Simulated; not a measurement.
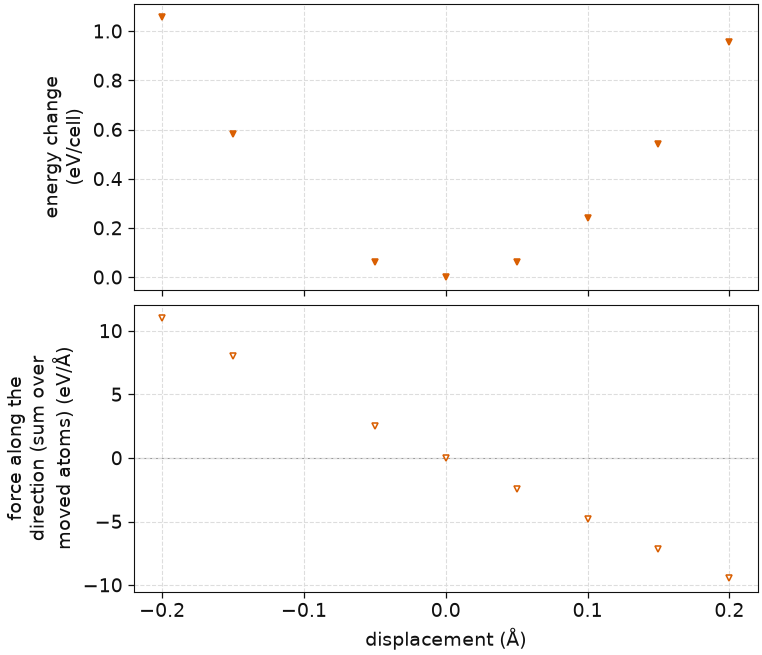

The picture above shows the energy change and force along the direction (sum over moved atoms) against displacement for AlGa₃N₄, space group Pm (No. 6).

Starting cell:
```yaml
crystal:
  lattice:
    - [5.14235, 0.00000, 0.00012]
    - [0.00000, 3.16498, 0.00000]
    - [-0.00359, 0.00000, 5.47849]
  atoms:
    - { symbol: Al, position: [0.00060, 0.50000, 0.66736] }
    - { symbol: Ga, position: [0.49912, 0.50000, 0.33492] }
    - { symbol: Ga, position: [0.49903, 0.00000, 0.83156] }
    - { symbol: Ga, position: [0.99986, 0.00000, 0.16618] }
    - { symbol: N, position: [0.11967, 0.50000, 0.34010] }
    - { symbol: N, position: [0.11765, 0.00000, 0.82638] }
    - { symbol: N, position: [0.62044, 0.00000, 0.16622] }
    - { symbol: N, position: [0.63123, 0.50000, 0.66730] }
```

Calculation: all atoms of one element of a crystal moved along a line, all else fixed, by plane-wave density functional theory with PAW datasets, free energies less that of the undisturbed cell; scalar-relativistic. Level: PBEsol, no spin polarisation.

wave cutoff 420 eV; k mesh 6×8×6; occupations Gaussian; smearing width 0.05 eV; k shift (0, 0, 0) (mesh steps); start relaxed; moved element N; direction (−0.8141, 0, 0.5807) (Cartesian unit vector).

The points at displacement −0.100 Å and 0.175 Å are left out of the plot. What values does the calculation give there?

```tsv
displacement (Å)	energy change (eV/cell)	force along the direction (sum over moved atoms) (eV/Å)
-0.100	0.26	5.2
0.175	0.74	-8.3
```

Time and hardware: 10 of the runs behind this (PBEsol single point; inputs of 8 atoms) took 33 to 49 s of wall time each (median 37 s), on 2 threads of Intel Xeon at 2.5 GHz (Skylake/Cascade Lake). Launch command: `dft run input.yaml --threads 2 --pin off --max-ram 5120MiB --backend cpu --events-out ev --progress --plain --runs-dir out`. The hosts were shared, and the program was a development build.
